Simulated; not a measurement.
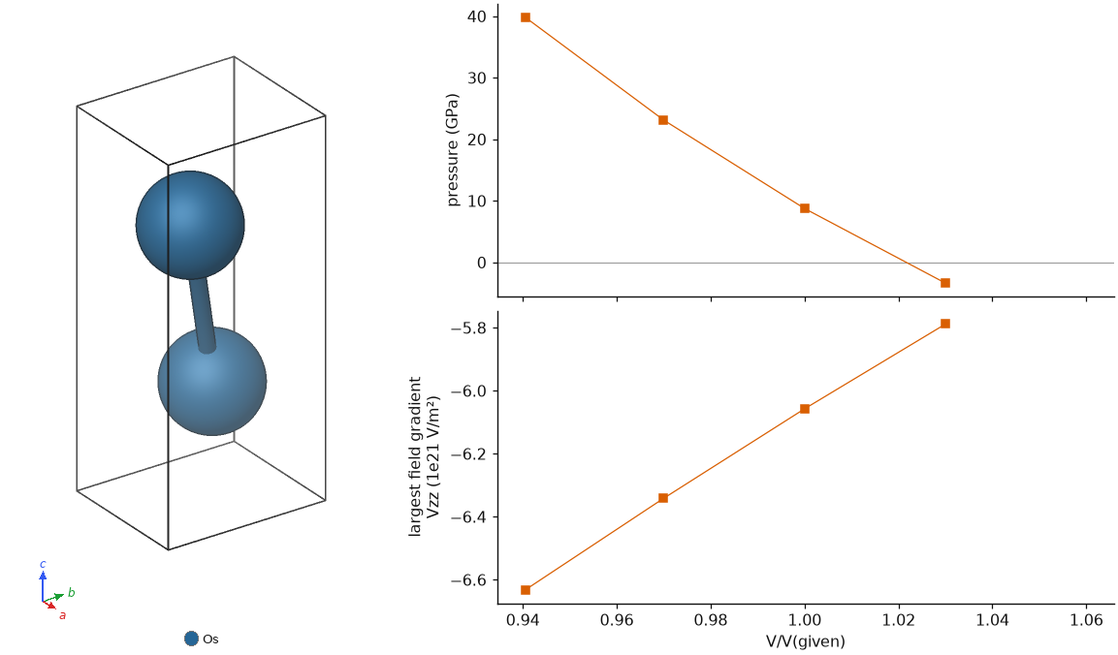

The plot gives the computed pressure and largest field gradient Vzz against V/V(given) for Os, space group P6_3/mmc (No. 194). The conventional cell is drawn beside the plot.

Structure:
```yaml
crystal:
  lattice:
    - [2.73410, 0.00000, 0.00000]
    - [-1.36705, 2.36780, 0.00000]
    - [0.00000, 0.00000, 4.31970]
  atoms:
    - { symbol: Os, position: [0.33333, 0.66667, 0.25000] }
    - { symbol: Os, position: [0.66667, 0.33333, 0.75000] }
```

Calculation: periodic Kohn-Sham DFT of a crystal at fixed atoms, scaled to the stated factor times the given cell; pressure positive in compression. Level: PBE.

- method: frozen-core PAW
- relativity: scalar
- k mesh: 17×17×10
- occupations: Fermi–Dirac
- smearing width: 0.08 eV
- wave cutoff: 420 eV
- PAW set: soft_2

V(given) is 13.98 Å³/atom.

The point at V/V(given) 1.060 is left out of the plot. What does the calculation give there?

```csv
V/V(given),pressure (GPa),largest field gradient Vzz (1e21 V/m²)
1.060,-13.6,-5.528
```

Keep in mind: field gradient without spin-orbit coupling on heavy atoms; no gap: field gradients move with the k mesh; no spin-orbit coupling on heavy atoms; shape and atomic fractions are frozen while scaling, which makes layered, chain and framework solids too stiff.

Timing: 5 timed runs behind this (inputs of 2 atoms) took 5.9 to 24 s of wall time each (median 6 s), on one thread (processor not recorded). The program was a development build.
